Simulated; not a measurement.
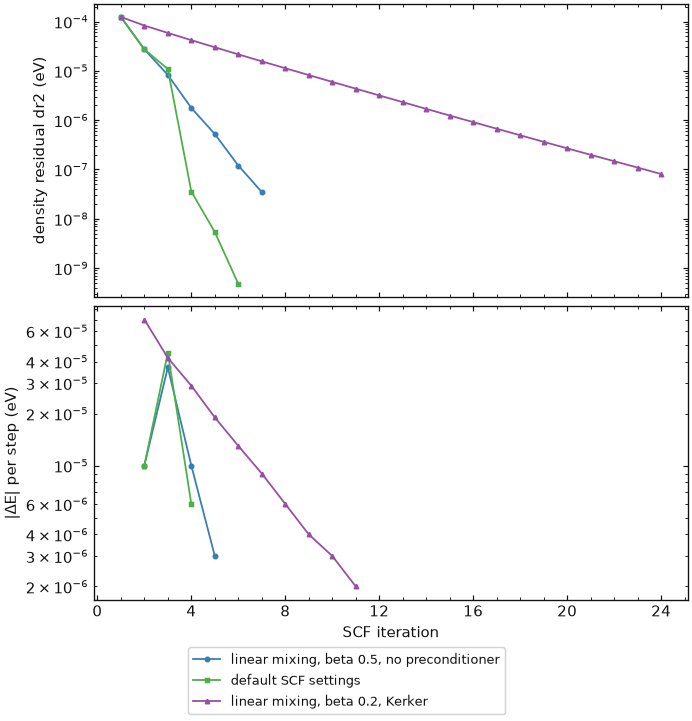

The same cell was run with different SCF settings; each curve is one run.
The run: V (Fm-3m, 1 atom in the cell), by DFT, PBE, PAW, plane waves, scalar-relativistic; cutoff 420 eV, 14×14×14 k-mesh, Fermi–Dirac smearing of 0.1 eV.
All start from atomic densities corrected by a trained network.

Q: Which runs converged, and in how many iterations?

A: “default SCF settings” converged in 6 iterations. “linear mixing, beta 0.5, no preconditioner” converged in 7 iterations. “linear mixing, beta 0.2, Kerker” converged in 24 iterations.

The converged runs agree in energy within 1 meV per atom.

Time and hardware: 3 timed runs behind this took 0.73 to 1.3 s of wall time each, on 2 threads (processor not recorded). The program was a development build.
